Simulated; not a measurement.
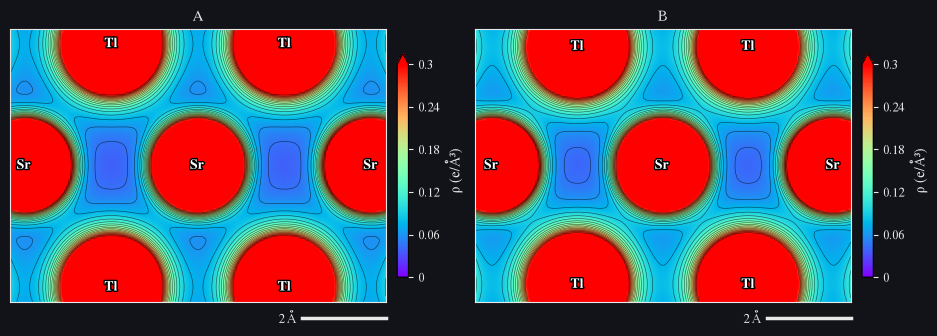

SrTl. The valence pseudo-density of two cells that differ in size and shape, on the (101) plane of each (indices in the axes of the calculation cell), at one length scale and on one colour scale: A has 35.3 Å³ an atom and B 33.3.

Space group P4/mmm; computed without spin polarisation.

Method: DFT PBEsol, scalar-relativistic, plane waves, PAW.

In a PAW calculation such maps are meaningful between the atoms, not at the nuclei.

The larger cell:

```xyz
2
Lattice="4.1530 0.0000 0.0000 0.0000 4.1530 0.0000 0.0000 0.0000 4.0925" Properties=species:S:1:pos:R:3 pbc="T T T"
Sr    0.0000    0.0000    0.0000
Tl    2.0765    2.0765    2.0462
```

The smaller cell: a = 4.092 Å, b = 4.092 Å, c = 3.972 Å, α = 90.00°, β = 90.00°, γ = 90.00°.

What does the compression do to the bonding and the properties?

From the larger cell to the smaller, one Sr–Sr contact goes from 4.15 to 4.09 Å, and the density at its midpoint from 0.04 to 0.04 e/Å³; Sr–Tl goes from 3.58 to 3.51 Å, and the density at its midpoint from 0.09 to 0.1 e/Å³; the pressure goes from −2.1 to −0.7 GPa.

Of two timed runs behind this (PBEsol single point; inputs of 2 atoms), the shorter took 16 s of wall time and the longer 17 s, on one thread of Arm Neoverse V1. Launch command: `dft run input.yaml --threads 1 --pin off --max-ram 2560MiB --backend cpu --events-out ev --progress --plain --runs-dir out`. The hosts were shared with other jobs. The program was a development build.
